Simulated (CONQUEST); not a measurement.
**A series of single points on GeAs**

System: GeAs (4 atoms in the cell).
Method: Kohn-Sham DFT of a periodic cell, PBE, PseudoDojo NC PBE, no spin polarisation (CONQUEST 1.3).

The 7 runs differ only in the geometry, by an even scaling of the cell at fixed fractional positions. The structure derives from a Materials Project entry.

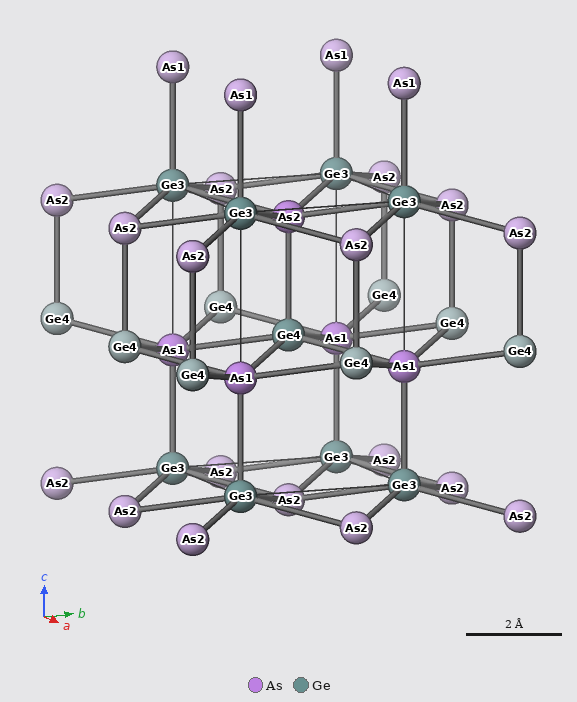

Figure 1. The structure of run 4 (ball-and-stick view of the cell of the calculation, seen slightly off an axis; neighbours outside the cell are drawn fainter; atoms are numbered from 1 in the order of the input).

### Input of run 4
```
IO.Title GeAs
IO.Coordinates coords.dat
IO.FractionalAtomicCoords T
IO.Iprint 2
IO.Iprint_init 1
General.NumberOfSpecies 2
General.PseudopotentialType hamann
AtomMove.TypeOfRun static
AtomMove.FullStress T
Grid.PointsAlongX 36
Grid.PointsAlongY 36
Grid.PointsAlongZ 60
DM.SolutionMethod diagon
Diag.MPMesh T
Diag.GammaCentred T
Diag.MPMeshX 7
Diag.MPMeshY 7
Diag.MPMeshZ 5
Diag.kT 0.00183747
minE.SCTolerance 1e-6
SC.MaxIters 100
IO.AtomChargeOutput T
%block ChemicalSpeciesLabel
1 74.920 As
2 72.610 Ge
%endblock
```

Command:
```bash
Conquest
```

Lattice vectors (Å) and fractional positions of run 4:
```
   3.733190    0.000000    0.000000
   0.000000    3.733190    0.000000
   0.000000    0.000000    6.058074
As  0.000000  0.000000  0.415946
As  0.500000  0.500000  0.915946
Ge  0.000000  0.000000  0.998054
Ge  0.500000  0.500000  0.498054
```

Run 2 has the same physical settings and fractional positions; its lattice vectors (Å) are:
```
   3.682735    0.000000    0.000000
   0.000000    3.682735    0.000000
   0.000000    0.000000    5.976198
```

### Results, with one run withheld

| run | volume per atom (Å³) | free energy per atom, from the lowest run given (meV) | pressure (GPa) |
| --- | --- | --- | --- |
| 1 | 19.841 | 30.02 | 6.51 |
| 2 | 20.263 | ? | ? |
| 3 | 20.685 | 5.88 | 2.69 |
| 4 | 21.107 | 1.03 | 1.07 |
| 5 | 21.530 | 0.00 | −0.31 |
| 6 | 21.952 | 2.28 | −1.45 |
| 7 | 22.374 | 7.94 | −2.78 |

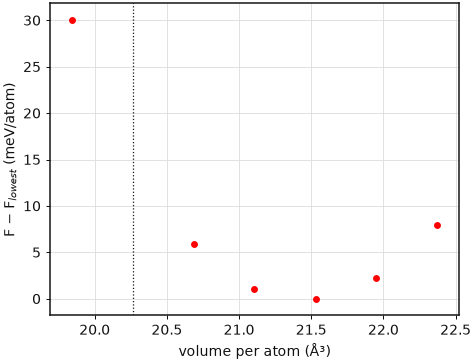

Figure 2. Free energy per atom of the runs given; the dotted line marks run 2.

Estimate the energy of run 2 from the others.

A cubic polynomial in V^(−2/3) (the Birch–Murnaghan form), fitted to the 6 runs given, misses them by at most 0.11 meV per atom. With x = V^(−2/3) − 0.13047 Å⁻², it reads F = 0.32501 + 1090.1 x + 6.2693e+05 x² + 3.7062e+06 x³ (meV per atom). At run 2 it gives 15.42 meV per atom, and the run itself gives 15.48. The slope of the fit gives a pressure −dF/dV of 4.53 GPa there, and the run prints 4.59 GPa. The two needn't agree exactly: the fit is approximate, and the printed stress carries an error of its own. The fit has its minimum at 21.435 Å³ per atom, where V d²F/dV² gives 68.9 GPa. Cell shape and fractional positions are held, so this is the stiffness under even scaling; the relaxed bulk modulus wasn't computed.

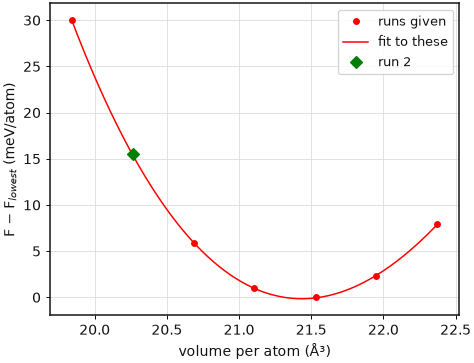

Figure 3. The fit and the withheld run.

### Some lines of the output (run 2)
```
[...]
          DFT Total Energy                 :      -390.713311579196329 Ha
          Free Energy (E-TS)               :      -390.718641820641267 Ha
          DFT Total Energy                 :      -390.717405832254599 Ha
          Free Energy (E-TS)               :      -390.718120620091611 Ha
          DFT Total Energy                 :      -390.717604218342842 Ha
          Free Energy (E-TS)               :      -390.718094573819997 Ha
          DFT Total Energy                 :      -390.717655257060756 Ha
          Free Energy (E-TS)               :      -390.718093627633380 Ha
          DFT Total Energy                 :      -390.717655613021805 Ha
          Free Energy (E-TS)               :      -390.718093699366818 Ha
          DFT Total Energy                 :      -390.717655546523588 Ha
      | Free Energy as E-TS      =      -390.718093699366818 Ha
      |* DFT total energy        =      -390.717655546523588 Ha
    force: Average pressure:      4.58967083 GPa
```

Notes: With a small basis of atomic orbitals these values can differ much from converged plane-wave results.

Cost: 7 timed runs behind this (PBE equation of state) took 34 to 41 s of wall time each (median 39 s), on one thread of Intel Xeon 6975P-C (Granite Rapids). The hosts were shared with other jobs.
